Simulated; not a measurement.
# SrTl (Pm-3m): reference runs

Reference runs on SrTl: the cell as given and a disturbed copy.

All numbers are computed with an electronic-structure code; they aren't measurements. Logs are shortened: lines on timing, memory, paths and dates and some standing lists are left out, and cuts for length are marked.

### 1 Starting point

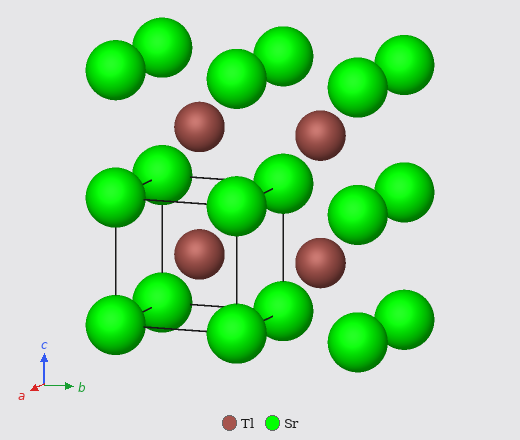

The structure, seen slightly off an axis (thallium brown, strontium green).

### 2 Single point, PBE

input.yaml reads:

```yaml
crystal:
  lattice:
    - [4.032, 0.0, 0.0]
    - [0.0, 4.032, 0.0]
    - [0.0, 0.0, 4.032]
  atoms:
    - { symbol: Tl, position: [0.5, 0.5, 0.5] }
    - { symbol: Sr, position: [0.0, 0.0, 0.0] }
kpoints:
  mp_grid: { grid: [7, 7, 7] }
scf:
  occupations: { method: fermi_dirac, width: 0.05 }
hamiltonian:
  xc: pbe
  pseudopotentials: { kind: all_electron, lapw: { basis_error: 0.001 } }
output:
  forces: true
  stress: true
  eigenvalues: true
  populations: true
```

Potentials or basis: all-electron LAPW, scalar-relativistic.

Command:

```sh
dft run input.yaml --threads 1 --pin off --max-ram 3072MiB --backend cpu --events-out ev --progress --plain --runs-dir out
```

Standard output:

```text
Warning: RAYON_NUM_THREADS=1 ignored (pool sized by the plan → 1); use --threads N
Tl: projections on atomic orbitals take those of the free atom 1s2 2s2 2p6 3s2 3p6 3d10 4s2 4p6 4d10 4f14 5s2 5p6 5d10 6s2 6p1, of charge +0.00 (hamiltonian.pseudopotentials.projection_atoms)
Sr: projections on atomic orbitals take those of the free atom 1s2 2s2 2p6 3s2 3p6 3d10 4s2 4p6 5s2, of charge +0.00 (hamiltonian.pseudopotentials.projection_atoms)
LAPW: plane waves up to 5.993 Å⁻¹, error target 1.0e-3 eV per atom; small_component_spin mean_spin; Sr in spheres of 1.647 Å, 26 of its electrons in bands, Dirac shells []; Tl in spheres of 1.844 Å, 35 of its electrons in bands, Dirac shells [] (how accurate: hamiltonian.pseudopotentials.lapw.basis_error, Limitations)
Engine: dft, aarch64-unknown-linux-gnu
Pseudopotentials: kind: all_electron
Pseudopotential: Tl, LAPW, valence charge 35, lapw/all_electron/scalar/gaussian/Tl, Koelling and Harmon's equation, gaussian nucleus
Pseudopotential: Sr, LAPW, valence charge 26, lapw/all_electron/scalar/gaussian/Sr, Koelling and Harmon's equation, gaussian nucleus
Functional definition: PBE
  parameter kappa = 0.804
  parameter beta = 0.06672455060314922
  exchange = pbe_x(kappa = kappa, mu = beta*pi^2/3)
  correlation = pbe_c(beta = beta)
Crystal: 2 atoms, lattice volume = 65.548 Å³
Basis set: ecut = 136.83145148145567 eV, 251 PW (Γ), exchange–correlation at level 2
Bands: 37, of which v1, the nominal top of the filled ones, is band 31 counted from 1 (30 counted from 0)
Symmetry: 48 space group operations
Space group: Pm-3m (ITA 221), of the structure as read, at distance tolerance 4.0e-5 Å
k-points: 20 of 343
Non-local potential: Tl, projectors of the file, none
Non-local potential: Sr, projectors of the file, none
Initial density: superposition of atomic densities (chi_scale 0.1, normalization cell, long waves kept (reshape's long-wave potential 0.00 eV rms))
Initial wavefunctions: plane waves of lowest kinetic energy (no species holds an atomic orbital)
Functional: x = pbe(κ = 0.804, μ = 0.2195149727645171), c = pbe(β = 0.06672455060314922)
iter 1 solved again at ethr=6.08e-5 eV; its pass at ethr=1.00e-1 eV (dr2=3.71e-2 eV) is discarded
SCF iter   1: F=—  HF=-637296.235011 eV  |F-HF|=—  |Δ(HF+E_count)|=         —  Δρ=5.72e-3  dr2=3.71e-2  ethr=6.08e-5  ⟨swp⟩=3.1  Hψ=4562  notcnv=0
preconditioner: auto → Kerker (q_TF=auto, 2.696 Å⁻¹)  [metal: Δε(μ)=0.093 eV  Ē_g=14.841 eV  σ=0.050 eV  W_gap=0.37  n_scr=18 (ndim 8)  ℏωp=21.0 eV  f_vac=0.000  D(μ)=1.54/eV (n_scr^D=6)]
SCF iter   2: F=—  HF=-637296.187917 eV  |F-HF|=—  |Δ(HF+E_count)|=   4.71e-2  Δρ=5.53e-3  dr2=5.37e-2  ethr=6.08e-5  ⟨swp⟩=2.1  Hψ=2361  notcnv=0
SCF iter   3: F=—  HF=-637296.182602 eV  |F-HF|=—  |Δ(HF+E_count)|=   5.32e-3  Δρ=4.60e-3  dr2=3.85e-2  ethr=6.08e-5  ⟨swp⟩=2.0  Hψ=2245  notcnv=0
SCF iter   4: F=—  HF=-637296.183837 eV  |F-HF|=—  |Δ(HF+E_count)|=   1.23e-3  Δρ=2.36e-3  dr2=1.22e-2  ethr=6.08e-5  ⟨swp⟩=2.0  Hψ=2035  notcnv=0
SCF iter   5: F=—  HF=-637296.181738 eV  |F-HF|=—  |Δ(HF+E_count)|=   2.10e-3  Δρ=8.83e-4  dr2=1.78e-3  ethr=2.01e-5  ⟨swp⟩=2.0  Hψ=2162  notcnv=0
iter 6 solved again at ethr=2.68e-7 eV; its pass at ethr=2.91e-6 eV (dr2=1.64e-4 eV) is discarded
SCF iter   6: F=—  HF=-637296.181320 eV  |F-HF|=—  |Δ(HF+E_count)|=   4.18e-4  Δρ=3.59e-4  dr2=1.64e-4  ethr=2.68e-7  ⟨swp⟩=2.0  Hψ=3764  notcnv=0
SCF iter   7: F=—  HF=-637296.181339 eV  |F-HF|=—  |Δ(HF+E_count)|=   1.87e-5  Δρ=2.05e-4  dr2=4.97e-5  ethr=2.68e-7  ⟨swp⟩=2.0  Hψ=2251  notcnv=0
SCF iter   8: F=—  HF=-637296.181336 eV  |F-HF|=—  |Δ(HF+E_count)|=   2.95e-6  Δρ=1.86e-5  dr2=2.39e-7  ethr=8.14e-8  ⟨swp⟩=2.9  Hψ=2276  notcnv=0
SCF iter   9: F=-637296.181334 eV  HF=-637296.181334 eV  |F-HF|=1.12e-7  |Δ(HF+E_count)|=   1.90e-6  Δρ=1.31e-5  dr2=6.01e-8  ethr=3.92e-10  ⟨swp⟩=3.0  Hψ=2286  notcnv=0
SCF 1 converged in 9 iterations: F = -637296.181334 eV  dr2 = 6.01e-8
SCF converged after 9 iterations
Free energy (F): -637296.181334 eV
Harris-Foulkes:  -637296.181334 eV  (|F-HF|=1.12e-7)
Internal energy: -637296.169236 eV  (E = F + TS)
E sigma→0 (E₀):  -637296.175285 eV
Entropy (-TS):   -0.012098 eV (-6.049 meV/atom)
Fermi energy:    12.030914 eV
--- Per-component energies (eV) ---
  E_band       = -4527.276612
  E_kinetic    = 721631.984351
  E_xc         = -13221.047052
  E_electrostatic = -1345707.106536  (all electrons and nuclei)
  E_smearing   = -0.012098  (= −TS)
  E_closure    = 0.000000  (closes the sum)
  E_atoms      = -637291.492387  (free atoms, spherical and without spin; not in F)
  Σ components = -637296.181334   (vs F -637296.181334, Δ=0.00e0)
  Basis errors (estimates in eV, not in F): energy 2.7e-4 per atom: plane waves 2.4e-4 (1.3e-4 summed), levels above the bands 3.0e-47, relativity 5.1e-8, radial functions 2.8e-5, core shells 6.3e-8; eigenvalues (radial functions only) 4.7e-6; not estimated: angular momenta, meshes, grids; target (lapw.basis_error) 1.0e-3; muffin-tin radii Sr 1.647 Å, Tl 1.844 Å
--- Forces (eV/Å), atoms counted from 1 ---
  atom   1  Tl     0.00000000     0.00000000     0.00000000
  atom   2  Sr     0.00000000    -0.00000000     0.00000000
  max |Σ_I F_I| component: 4.77e-31 eV/Å
--- Stress (GPa, compression-positive) ---
        1.468648       0.000000       0.000000
        0.000000       1.468648       0.000000
        0.000000       0.000000       1.468648
  P = ⅓ Tr σ = 1.4686 GPa (14.686 kbar)
--- Band table (eV; the first three rows and the last of 20) ---
  k-point 0: bands = ["-238.6963", "-238.6963", "-238.6963", "-114.5728", "-110.6402", "-110.6402", "-110.6382", "-110.6382", "-110.6382", "-97.8993", "-97.8963", "-97.8963", "-97.8963", "-97.8939", "-97.8939", "-97.8939", "-59.7884", "-59.7884", "-59.7884", "-23.7032", "-5.6603", "-5.6603", "-5.6603", "0.6121", "0.6121", "0.7311", "0.7311", "0.7311", "4.2076", "13.3367", "13.3367", "14.9726", "14.9726", "14.9726", "16.5436", "17.1781", "17.1781"]
  k-point 1: bands = ["-238.6963", "-238.6963", "-238.6963", "-114.5728", "-110.6402", "-110.6402", "-110.6382", "-110.6382", "-110.6382", "-97.8993", "-97.8963", "-97.8963", "-97.8963", "-97.8939", "-97.8939", "-97.8939", "-59.7884", "-59.7883", "-59.7883", "-23.7011", "-5.7047", "-5.6578", "-5.6578", "0.6153", "0.6420", "0.7267", "0.7267", "0.7327", "4.4111", "12.4654", "13.3982", "14.6406", "14.6406", "14.7418", "17.1763", "17.6330", "17.6330"]
  k-point 2: bands = ["-238.6963", "-238.6963", "-238.6963", "-114.5728", "-110.6402", "-110.6402", "-110.6382", "-110.6382", "-110.6382", "-97.8993", "-97.8963", "-97.8963", "-97.8963", "-97.8939", "-97.8939", "-97.8939", "-59.7885", "-59.7883", "-59.7883", "-23.6963", "-5.8024", "-5.6521", "-5.6521", "0.6225", "0.7088", "0.7171", "0.7171", "0.7364", "4.9644", "10.6824", "13.5507", "14.1013", "14.1013", "15.6677", "17.1723", "18.6453", "18.6453"]
  k-point 19: bands = ["-238.6963", "-238.6963", "-238.6963", "-114.5727", "-110.6402", "-110.6402", "-110.6382", "-110.6382", "-110.6382", "-97.8993", "-97.8963", "-97.8963", "-97.8963", "-97.8939", "-97.8939", "-97.8939", "-59.7886", "-59.7886", "-59.7886", "-23.6724", "-5.8169", "-5.8169", "-5.8163", "0.6654", "0.6764", "0.6764", "0.8506", "0.8506", "7.1143", "10.7834", "10.7834", "11.1626", "15.8121", "16.1111", "16.1111", "18.8382", "18.8382"]
--- Löwdin populations: 2 sites ---
  site symbol       q [e]
     0     Tl     82.4290
     1     Sr     36.3527
  spilling = 0.001834 (of n_electrons = 119.000000)
```

Run time: 8.2 s. Hardware: 1 thread of Arm Neoverse V1, shared host; peak memory 0.28 GiB.

What came out:

```yaml
Free_energy: -637296.1813 eV
Pressure: 1.5 GPa
Band_gap_on_the_k_mesh: none (metal or under the smearing width)
Loewdin_charges: Tl -1.43; Sr +1.65 e
```

Caveat: the atomic charges don't sum to the cell's charge. Spin-orbit coupling is left out, which matters for the levels of Tl.

### 3 Single point, PBE (atoms moved at random, drawn with an rms of 0.05 Å)

input.yaml, as its differences from that of step 2:

```diff
@@ -6,4 +6,4 @@
   atoms:
-    - { symbol: Tl, position: [0.5, 0.5, 0.5] }
-    - { symbol: Sr, position: [0.0, 0.0, 0.0] }
+    - { symbol: Tl, position: [0.5105, 0.499805, 0.505295] }
+    - { symbol: Sr, position: [0.00426, -0.004067, -0.011656] }
 kpoints:
```

Potentials or basis: all-electron LAPW, scalar-relativistic.

Command:

```sh
dft run input.yaml --threads 1 --pin off --max-ram 3072MiB --backend cpu --events-out ev --progress --plain --runs-dir out
```

Standard output:

```text
Warning: RAYON_NUM_THREADS=1 ignored (pool sized by the plan → 1); use --threads N
Tl: projections on atomic orbitals take those of the free atom 1s2 2s2 2p6 3s2 3p6 3d10 4s2 4p6 4d10 4f14 5s2 5p6 5d10 6s2 6p1, of charge +0.00 (hamiltonian.pseudopotentials.projection_atoms)
Sr: projections on atomic orbitals take those of the free atom 1s2 2s2 2p6 3s2 3p6 3d10 4s2 4p6 5s2, of charge +0.00 (hamiltonian.pseudopotentials.projection_atoms)
LAPW: plane waves up to 6.127 Å⁻¹, error target 1.0e-3 eV per atom; small_component_spin mean_spin; Sr in spheres of 1.616 Å, 26 of its electrons in bands, Dirac shells []; Tl in spheres of 1.813 Å, 35 of its electrons in bands, Dirac shells [] (how accurate: hamiltonian.pseudopotentials.lapw.basis_error, Limitations)
[... 9 set-up lines as earlier in the session ...]
Crystal: 2 atoms, lattice volume = 65.548 Å³
Basis set: ecut = 143.02139715412648 eV, 251 PW (Γ), exchange–correlation at level 2
Bands: 37, of which v1, the nominal top of the filled ones, is band 31 counted from 1 (30 counted from 0)
Symmetry: 1 space group operations
Space group: P1 (ITA 1), of the structure as read, at distance tolerance 4.0e-5 Å
k-points: 172 of 343 (time reversal used)
[... 5 set-up lines as earlier in the session ...]
iter 1 solved again at ethr=6.18e-5 eV; its pass at ethr=1.00e-1 eV (dr2=3.77e-2 eV) is discarded
SCF iter   1: F=—  HF=-637296.230107 eV  |F-HF|=—  |Δ(HF+E_count)|=         —  Δρ=5.89e-3  dr2=3.76e-2  ethr=6.18e-5  ⟨swp⟩=3.0  Hψ=39374  notcnv=0
preconditioner: auto → Kerker (q_TF=auto, 2.696 Å⁻¹)  [metal: Δε(μ)=0.001 eV  Ē_g=14.832 eV  σ=0.050 eV  W_gap=0.00  n_scr=18 (ndim 8)  ℏωp=21.0 eV  f_vac=0.000  D(μ)=1.52/eV (n_scr^D=6)]
SCF iter   2: F=—  HF=-637296.181994 eV  |F-HF|=—  |Δ(HF+E_count)|=   4.81e-2  Δρ=5.51e-3  dr2=5.28e-2  ethr=6.17e-5  ⟨swp⟩=2.1  Hψ=20394  notcnv=0
SCF iter   3: F=—  HF=-637296.177024 eV  |F-HF|=—  |Δ(HF+E_count)|=   4.97e-3  Δρ=4.58e-3  dr2=3.78e-2  ethr=6.17e-5  ⟨swp⟩=2.0  Hψ=19381  notcnv=0
SCF iter   4: F=—  HF=-637296.178451 eV  |F-HF|=—  |Δ(HF+E_count)|=   1.43e-3  Δρ=2.36e-3  dr2=1.21e-2  ethr=6.17e-5  ⟨swp⟩=2.0  Hψ=17652  notcnv=0
SCF iter   5: F=—  HF=-637296.176177 eV  |F-HF|=—  |Δ(HF+E_count)|=   2.27e-3  Δρ=8.23e-4  dr2=1.52e-3  ethr=1.98e-5  ⟨swp⟩=2.0  Hψ=19379  notcnv=0
iter 6 solved again at ethr=2.43e-7 eV; its pass at ethr=2.49e-6 eV (dr2=1.48e-4 eV) is discarded
SCF iter   6: F=—  HF=-637296.175774 eV  |F-HF|=—  |Δ(HF+E_count)|=   4.04e-4  Δρ=3.43e-4  dr2=1.48e-4  ethr=2.43e-7  ⟨swp⟩=2.0  Hψ=32403  notcnv=0
SCF iter   7: F=—  HF=-637296.175791 eV  |F-HF|=—  |Δ(HF+E_count)|=   1.71e-5  Δρ=1.96e-4  dr2=4.66e-5  ethr=2.43e-7  ⟨swp⟩=2.0  Hψ=19383  notcnv=0
SCF iter   8: F=—  HF=-637296.175792 eV  |F-HF|=—  |Δ(HF+E_count)|=   1.09e-6  Δρ=2.18e-5  dr2=3.32e-7  ethr=7.63e-8  ⟨swp⟩=2.9  Hψ=19624  notcnv=0
SCF iter   9: F=-637296.175790 eV  HF=-637296.175790 eV  |F-HF|=8.65e-8  |Δ(HF+E_count)|=   1.55e-6  Δρ=1.28e-5  dr2=7.89e-8  ethr=5.44e-10  ⟨swp⟩=3.0  Hψ=19691  notcnv=0
SCF 1 converged in 9 iterations: F = -637296.175790 eV  dr2 = 7.89e-8
SCF converged after 9 iterations
Free energy (F): -637296.175790 eV
Harris-Foulkes:  -637296.175790 eV  (|F-HF|=8.65e-8)
Internal energy: -637296.163808 eV  (E = F + TS)
E sigma→0 (E₀):  -637296.169799 eV
Entropy (-TS):   -0.011982 eV (-5.991 meV/atom)
Fermi energy:    12.030566 eV
--- Per-component energies (eV) ---
  E_band       = -4527.346774
  E_kinetic    = 721632.036613
  E_xc         = -13221.054704
  E_electrostatic = -1345707.145717  (all electrons and nuclei)
  E_smearing   = -0.011982  (= −TS)
  E_closure    = 0.000000  (closes the sum)
  E_atoms      = -637291.492387  (free atoms, spherical and without spin; not in F)
  Σ components = -637296.175790   (vs F -637296.175790, Δ=0.00e0)
  Basis errors (estimates in eV, not in F): energy 2.8e-4 per atom: plane waves 2.5e-4 (1.3e-4 summed), levels above the bands 2.9e-47, relativity 4.8e-8, radial functions 2.6e-5, core shells 1.1e-7; eigenvalues (radial functions only) 1.5e-6; not estimated: angular momenta, meshes, grids; target (lapw.basis_error) 1.0e-3; muffin-tin radii Sr 1.616 Å, Tl 1.813 Å
--- Forces (eV/Å), atoms counted from 1 ---
  atom   1  Tl    -0.05080865    -0.03155142    -0.13693017
  atom   2  Sr     0.05079694     0.03154411     0.13689790
  max |Σ_I F_I| component: 3.23e-5 eV/Å
--- Stress (GPa, compression-positive) ---
        1.520204       0.006268       0.027251
        0.006268       1.524148       0.016920
        0.027251       0.016920       1.479508
  P = ⅓ Tr σ = 1.5080 GPa (15.080 kbar)
--- Band table (eV; the first three rows and the last of 172) ---
  k-point 0: bands = ["-238.6951", "-238.6950", "-238.6950", "-114.5755", "-110.6390", "-110.6389", "-110.6369", "-110.6369", "-110.6369", "-97.9019", "-97.8991", "-97.8990", "-97.8988", "-97.8966", "-97.8966", "-97.8966", "-59.7915", "-59.7910", "-59.7907", "-23.7026", "-5.6606", "-5.6601", "-5.6597", "0.6091", "0.6096", "0.7273", "0.7287", "0.7288", "4.2068", "13.3146", "13.3330", "14.9696", "14.9742", "15.0029", "16.5424", "17.1761", "17.1786"]
  k-point 1: bands = ["-238.6951", "-238.6950", "-238.6950", "-114.5755", "-110.6390", "-110.6389", "-110.6369", "-110.6369", "-110.6369", "-97.9019", "-97.8991", "-97.8990", "-97.8988", "-97.8966", "-97.8966", "-97.8966", "-59.7915", "-59.7910", "-59.7908", "-23.7004", "-5.7045", "-5.6578", "-5.6576", "0.6122", "0.6394", "0.7239", "0.7243", "0.7295", "4.4101", "12.4559", "13.3947", "14.6389", "14.6431", "14.7541", "17.1738", "17.6313", "17.6327"]
  k-point 2: bands = ["-238.6951", "-238.6950", "-238.6950", "-114.5755", "-110.6390", "-110.6389", "-110.6369", "-110.6369", "-110.6369", "-97.9019", "-97.8991", "-97.8990", "-97.8988", "-97.8966", "-97.8966", "-97.8966", "-59.7916", "-59.7910", "-59.7908", "-23.6957", "-5.8021", "-5.6521", "-5.6519", "0.6194", "0.7061", "0.7144", "0.7146", "0.7330", "4.9627", "10.6811", "13.5476", "14.1013", "14.1049", "15.6710", "17.1707", "18.6376", "18.6417"]
  k-point 171: bands = ["-238.6951", "-238.6950", "-238.6950", "-114.5755", "-110.6390", "-110.6389", "-110.6369", "-110.6369", "-110.6369", "-97.9019", "-97.8991", "-97.8990", "-97.8988", "-97.8966", "-97.8966", "-97.8966", "-59.7916", "-59.7911", "-59.7908", "-23.6879", "-5.8622", "-5.6812", "-5.6800", "0.6661", "0.6729", "0.6990", "0.7155", "0.7771", "5.7660", "9.8232", "12.8711", "13.7829", "14.0788", "16.1702", "17.1194", "18.0169", "19.4450"]
--- Löwdin populations: 2 sites ---
  site symbol       q [e]
     0     Tl     82.4291
     1     Sr     36.3524
  spilling = 0.001836 (of n_electrons = 119.000000)
```

populations.tsv:

```text
# site	symbol	l	j	q
# orbitals = lowdin
# n_electrons = 119.000000
# spilling = 0.001836
# projection_atom_Tl: 1s2 2s2 2p6 3s2 3p6 3d10 4s2 4p6 4d10 4f14 5s2 5p6 5d10 6s2 6p1
# projection_atom_Sr: 1s2 2s2 2p6 3s2 3p6 3d10 4s2 4p6 5s2
0	Tl	0_1S	-	2.000000
0	Tl	0_2S	-	1.999996
0	Tl	0_3S	-	1.999952
0	Tl	0_4S	-	1.999550
0	Tl	0_5S	-	1.994606
0	Tl	0_6S	-	1.737956
0	Tl	1_2P	-	6.000000
0	Tl	1_3P	-	5.999999
0	Tl	1_4P	-	5.999963
0	Tl	1_5P	-	5.996731
0	Tl	1_6P	-	2.715830
0	Tl	2_3D	-	10.000000
0	Tl	2_4D	-	9.999999
0	Tl	2_5D	-	9.984551
0	Tl	3_4F	-	14.000000
1	Sr	0_1S	-	1.999997
1	Sr	0_2S	-	1.999875
1	Sr	0_3S	-	1.997626
1	Sr	0_4S	-	1.950134
1	Sr	0_5S	-	0.431955
1	Sr	1_2P	-	6.000000
1	Sr	1_3P	-	5.999913
1	Sr	1_4P	-	5.972893
1	Sr	2_3D	-	9.999988
```

It took 100 s on 1 thread of Arm Neoverse V1, shared host; peak memory 0.57 GiB.

Results:

* Free energy: -637296.1758 eV
* Pressure: 1.5 GPa
* Largest force: 0.149 eV/Å
* Band gap on the k mesh: none (metal or under the smearing width)
* Loewdin charges: Tl -1.43; Sr +1.65 e

Forces in eV/Å, atoms in the order of the input:
```
Tl  -0.051 -0.032 -0.137
Sr   0.051  0.032  0.137
```

Levels at points of the mesh, in eV from the Fermi level:
| k point | band 28 | band 29 | band 30 | band 31 | band 32 | band 33 | band 34 | band 35 |
| --- | --- | --- | --- | --- | --- | --- | --- | --- |
| (0.00, 0.00, 0.00) | -11.30 | -7.82 | 1.28 | 1.30 | 2.94 | 2.94 | 2.97 | 4.51 |

Caveat: the atomic charges don't sum to the cell's charge. The run has no spin-orbit coupling, so splittings on Tl are missing.
